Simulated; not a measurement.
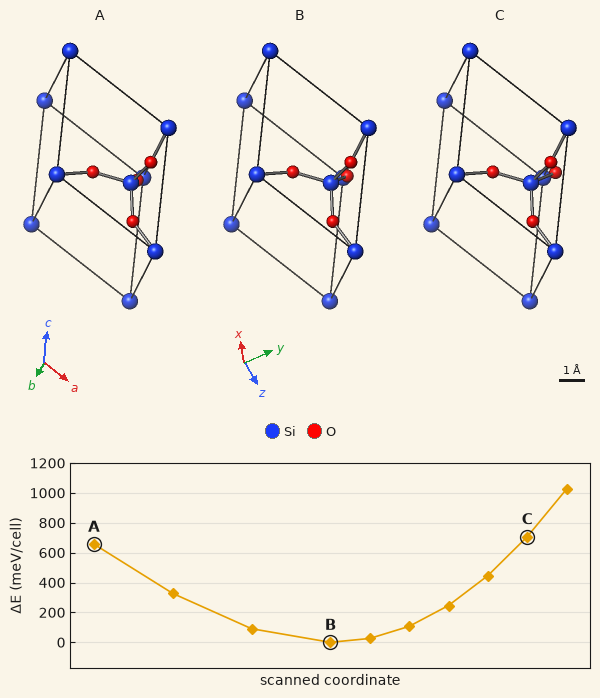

Frames of a one-coordinate scan of a crystal of SiO₂ (I-42d). A ball-and-stick model of the cell of the calculation, seen from a free direction.

Computed with an electronic-structure code, DFT PBE, scalar-relativistic, plane waves, PAW. Settings: plane-wave cutoff 420 eV; k-point mesh 6 × 6 × 6; occupations gaussian; smearing width 0.05 eV; no spin polarisation. Energies (free energies at the smearing named) are counted from the relaxed crystal.

### What is being scanned?

An O atom (one in each cell of 6 atoms) is moved along Cartesian [0 1 0], all else fixed. In the frames the displacement is −0.45 Å (A), 0.00 Å (B), 0.375 Å (C). The lowest computed point lies at the displacement 0.00 Å (0 meV/cell). The curvature at zero is about 8.8 eV/Å². The well is lopsided: at ±0.450 Å the energy is 1.6 times higher on the positive side. The distortion takes the space group from I-42d to C2.

Cost: 10 of the runs behind this (PBE single point; inputs of 6 atoms) needed 4.7 to 18 s of wall time each (median 11 s), on one thread of Arm Neoverse V2. The hosts were shared, and the program was a development build.
